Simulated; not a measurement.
This input was run:

```
crystal:
  lattice:
    - [-2.0447501002, 2.0447501002, 2.8916747215]
    - [2.0447501002, -2.0447501002, 2.8916747215]
    - [2.0447501002, 2.0447501002, -2.8916747215]
  atoms:
    - { symbol: Al, position: [0.75, 0.25, 0.5] }
    - { symbol: Al, position: [0.25, 0.75, 0.5] }
    - { symbol: Cu, position: [0.5, 0.5, 0.0] }
basis:
  ecutwfc: 420
kpoints:
  mp_grid: { grid: [16, 16, 16] }
  band_path:
    path:
      - [[0.0, 0.0, 0.0], [0.50000222, -0.50000222, 0.0], [0.62500111, -0.37500334, 1.67e-06]]
      - [[0.37500167, -0.37500167, 0.37500167], [0.0, 0.0, 0.0], [0.49999889, -3.34e-06, 3.34e-06], [0.50000222, -0.50000222, 0.25000111], [0.50000222, -0.50000222, 0.0]]
    npoints: 14
hamiltonian:
  xc: pbe
scf:
  occupations: { method: gaussian, width: 0.1 }
  n_extra_bands: 7
output:
  forces: true
  stress: true
  eigenvalues: true
  populations: true
  dos: { projected: true, de: 0.02, nscf_kmesh: { grid: [20, 20, 20] } }
  bader: true
  write_density: true
  write_potential: true
  elf: true
  volumetric_format: npy
```

Command:
```bash
dft run input.yaml --threads 1 --pin off --max-ram 2560MiB --backend cpu --events-out ev --progress --plain --runs-dir out
```

What will the band structure look like? The path is Γ–X–U|K–Γ–L–W–X.

A metal: 3 bands cross the Fermi level along this path. Bands cross the Fermi level on Γ–X, K–Γ, Γ–L and L–W, and not on X–U and W–X. At W the nearest levels lie 2.39 eV below and 4.05 eV above the Fermi level.

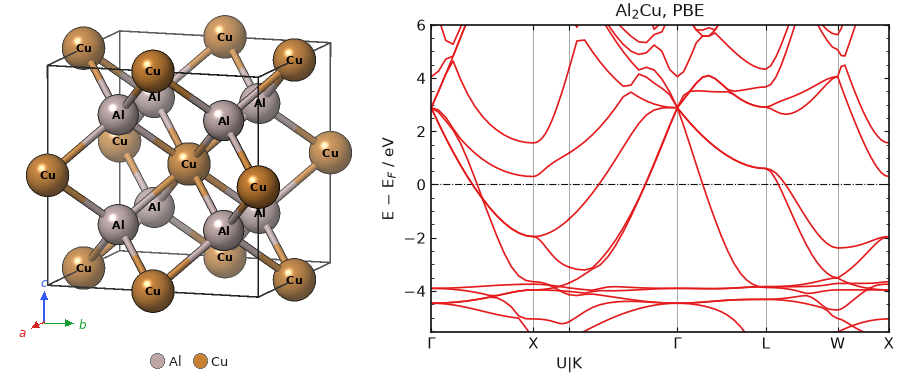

Band structure, beside the structure. Energies are counted from the Fermi level.

Run time: the PBE single point behind this (3 atoms in its input) took 50 s on one thread of Intel Xeon Platinum 8488C (Sapphire Rapids), with a peak memory of 0.68 GiB. The host was shared, so the time is rough. The program was a development build.
